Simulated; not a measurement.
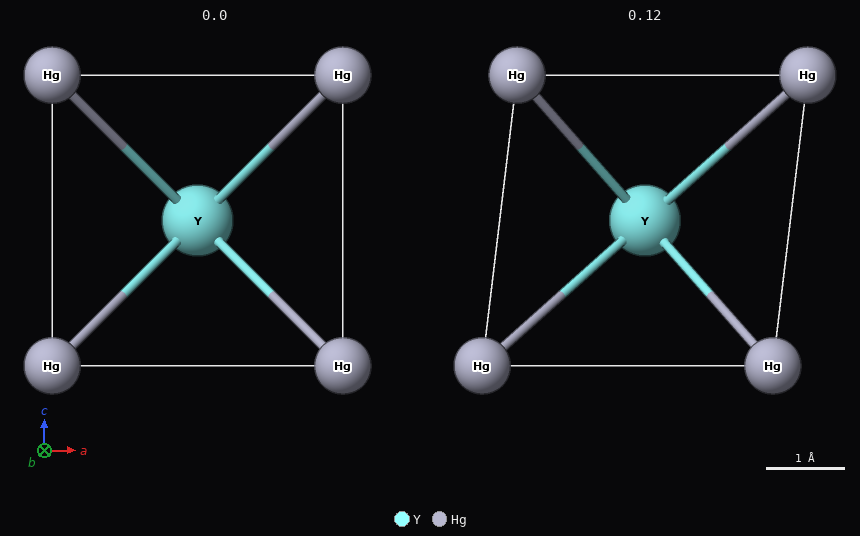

Solid YHg (set up in Pm-3m), under shear of c along a (cell held, atoms fixed by symmetry), with energies (extrapolated to zero smearing) counted from the relaxed crystal, which is the row at zero. The picture shows the first and the last member. A ball-and-stick model of the cell of the calculation, seen along the b axis.

Computed with an electronic-structure code: DFT PBE, scalar-relativistic, plane waves, PAW. (plane-wave cutoff 420 eV; k-point mesh 12 × 12 × 12; occupations gaussian; smearing width 0.1 eV; no spin polarisation)

```json
{"strain": "0.0", "energy (meV/atom)": "0.00", "a (Å)": "3.727", "c (Å)": "3.727"}
{"strain": "0.02", "energy (meV/atom)": "1.12", "a (Å)": "3.727", "c (Å)": "3.728"}
{"strain": "0.04", "energy (meV/atom)": "4.61", "a (Å)": "3.727", "c (Å)": "3.730"}
{"strain": "0.06", "energy (meV/atom)": "10.38", "a (Å)": "3.727", "c (Å)": "3.734"}
{"strain": "0.08", "energy (meV/atom)": "?", "a (Å)": "?", "c (Å)": "?"}
{"strain": "0.12", "energy (meV/atom)": "39.21", "a (Å)": "3.727", "c (Å)": "3.754"}
```

**Estimate the missing row from the others, and compare with the calculation.**

A parabola through three neighbouring rows (0.04, 0.06, 0.12) gives, with Lagrange weights, (−0.5000)(4.61) + (1.3333)(10.38) + (0.1667)(39.21) = 18.07 meV/atom. The calculation gives 18.13 meV/atom (a = 3.727 Å, c = 3.739 Å). The estimate is 0.06 meV/atom too low. From the first member to the last: Hg–Y 3.228 → 3.362 Å, Hg–Y 3.228 → 3.104 Å.

The whole series:

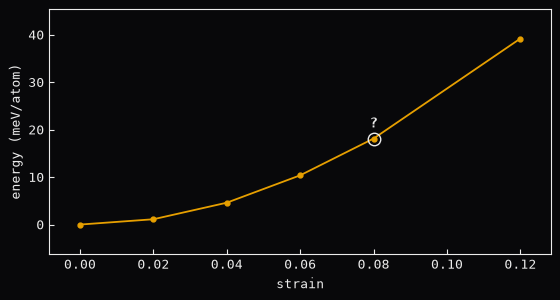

Cost: 6 of the runs behind this (PBE single point; inputs of 2 atoms) took 4 to 22 s of wall time each (median 13 s), on one thread (processor not recorded). The program was a development build.
